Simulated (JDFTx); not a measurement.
## TaRu: 7 runs along one coordinate

System: TaRu (Pm-3m, 2 atoms in the cell).
Method: Kohn-Sham DFT of a periodic cell, PBE, PseudoDojo-SR-PBE-0.5-standard, no spin polarisation (JDFTx 1.7.0 (patched build)).

The 7 runs differ only in the geometry, by an even scaling of the cell at fixed fractional positions. The structure derives from an entry of the Crystallography Open Database.

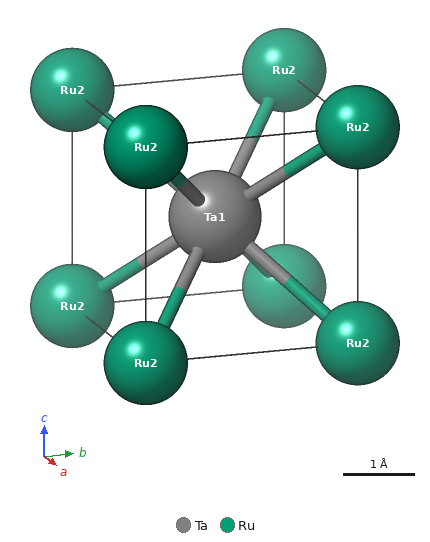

Figure 1. The structure of run 4 (ball-and-stick view of the cell of the calculation, seen slightly off an axis; atoms are numbered from 1 in the order of the input).

**Input of run 4**
```
lattice \
    6.0225571592     0.0000000000     0.0000000000 \
    0.0000000000     6.0225571592     0.0000000000 \
    0.0000000000     0.0000000000     6.0225571592
coords-type Lattice
ion Ta     0.5000000000     0.5000000000     0.5000000000 1
ion Ru     0.0000000000     0.0000000000     0.0000000000 1

ion-species pseudo/Ta.upf
ion-species pseudo/Ru.upf
elec-cutoff 42 336
elec-ex-corr gga-PBE
kpoint-folding 8 8 8
elec-smearing Fermi 0.0018374661
elec-n-bands 21
electronic-SCF nIterations 100 energyDiffThreshold 1e-09
electronic-minimize nIterations 30 energyDiffThreshold 1e-7
forces-output-coords Cartesian

dump-name run.$VAR
dump End Ecomponents EigStats BandEigs Kpoints Forces Stress
```

Command:
```bash
jdftx -c 1 -i TaRu.in -o TaRu.out
```

Lattice vectors (Å) and fractional positions of run 4:
```
   3.187000    0.000000    0.000000
   0.000000    3.187000    0.000000
   0.000000    0.000000    3.187000
Ta  0.500000  0.500000  0.500000
Ru  0.000000  0.000000  0.000000
```

Run 2 differs from it as follows:
```diff
-    6.0225571592     0.0000000000     0.0000000000 \
-    0.0000000000     6.0225571592     0.0000000000 \
-    0.0000000000     0.0000000000     6.0225571592
+    5.9411612738     0.0000000000     0.0000000000 \
+    0.0000000000     5.9411612738     0.0000000000 \
+    0.0000000000     0.0000000000     5.9411612738
```

**Results, with one run withheld**

```tsv
run	volume per atom (Å³)	free energy per atom, from the lowest run given (meV)	pressure (GPa)
1	15.214	33.35	14.39
2	15.538	?	?
3	15.861	0.00	2.48
4	16.185	0.14	−2.59
5	16.509	9.99	−7.14
6	16.833	28.52	−11.21
7	17.156	54.87	−14.86
```

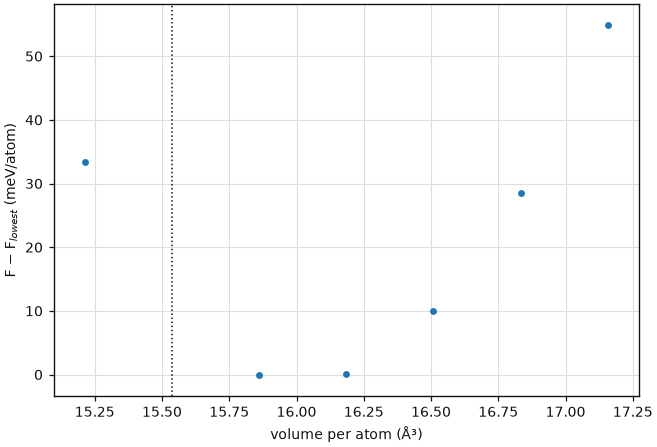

Figure 2. Free energy per atom of the runs given; the dotted line marks run 2.

What should run 2 give?

A cubic polynomial in V^(−2/3) (the Birch–Murnaghan form), fitted to the 6 runs given, misses them by at most 0.02 meV per atom. With x = V^(−2/3) − 0.15573 Å⁻², it reads F = 1.8656 − 3737.1 x + 1.1333e+06 x² + 1.1116e+06 x³ (meV per atom). At run 2 it gives 10.65 meV per atom, and the run itself gives 10.66. The slope of the fit gives a pressure −dF/dV of 8.14 GPa there, and the run prints 8.12 GPa. The fit has its minimum at 16.018 Å³ per atom, where V d²F/dV² gives 251 GPa: the bulk modulus at this level, since symmetry fixes the shape and the positions.

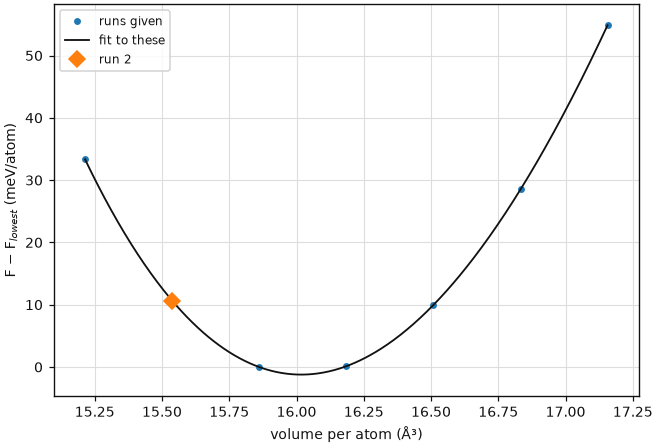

Figure 3. The fit and the withheld run.

**Some lines of the output (run 2)**
```
[...]
unit cell volume = 209.708
     Etot =     -154.3464727780044541
        F =     -154.3474154682865276
	HOMO-LUMO gap: +0.000818
	Optical gap  : +0.004481 at state 11 ( [ +0.000000 +0.250000 +0.500000 ] spin 0 )
```

Notes: Spin–orbit coupling is left out, which matters for Ta.

Timing: 7 timed runs behind this (PBE equation of state; inputs of 2 atoms) took 90 s to 1.7 min of wall time each (median 96 s), on one thread of Arm Neoverse V1. The hosts were shared with other jobs.
